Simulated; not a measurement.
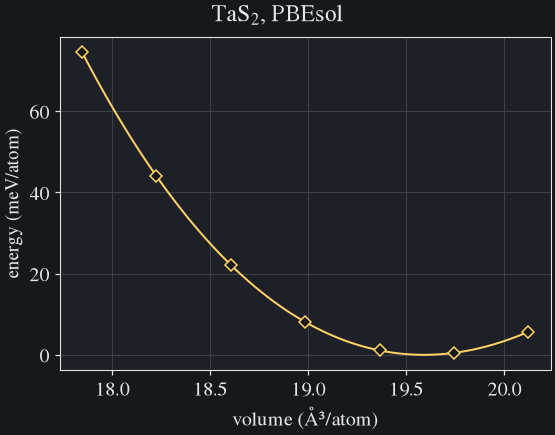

The plot gives the computed energy against volume for TaS₂, space group P-3m1 (No. 164).

Starting cell:
```yaml
crystal:
  lattice:
    - [3.35000, 0.00000, 0.00000]
    - [-1.67500, 2.90119, 0.00000]
    - [0.00000, 0.00000, 5.86000]
  atoms:
    - { symbol: Ta, position: [0.00000, 0.00000, 0.00000] }
    - { symbol: S, position: [0.66667, 0.33333, 0.75000] }
    - { symbol: S, position: [0.33333, 0.66667, 0.25000] }
```

Calculation: all-electron LAPW DFT, no spin polarisation; energies at scaled volumes of the given cell, shape and fractions fixed, counted from the fit's minimum, third-order Birch-Murnaghan fit. Level: PBEsol.

k mesh 9×9×5; occupations Fermi–Dirac; smearing width 0.05 eV; potentials all electron LAPW, scalar relativistic; program settings basis error eV/atom 0.001.

This calculation gives: equilibrium volume 19.59 Å³/atom and bulk modulus 131 GPa.

Now S is replaced by Se on all its sites, which gives TaSe₂ in the same structure. The second calculation uses k mesh 9×9×4. How do these quantities change?

The equilibrium volume rises from 19.59 to 22.88 Å³/atom (+17 %) and the bulk modulus falls from 131 to 107 GPa (−18 %).

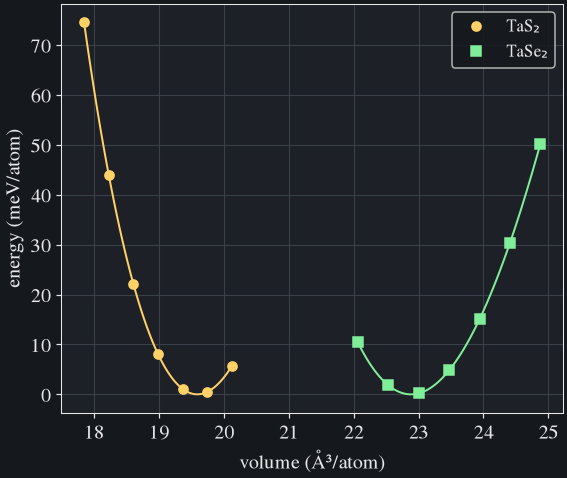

The two results together.

For both, limits of the calculation: the atomic fractions, and in a volume scan the shape, are frozen while scaling, which makes layered, chain and framework solids too stiff.

V0 and the bulk modulus come from third-order Birch–Murnaghan fits.

Timing: of two timed runs behind this (PBEsol equation of state; inputs of 3 atoms), the shorter took 2.7 min of wall time and the longer 3.3 min, on 2 threads of AMD EPYC 7R43 (Zen 3) or Intel Xeon at 2.5 GHz (Skylake/Cascade Lake). The hosts were shared, so the times are rough. The program was a development build.
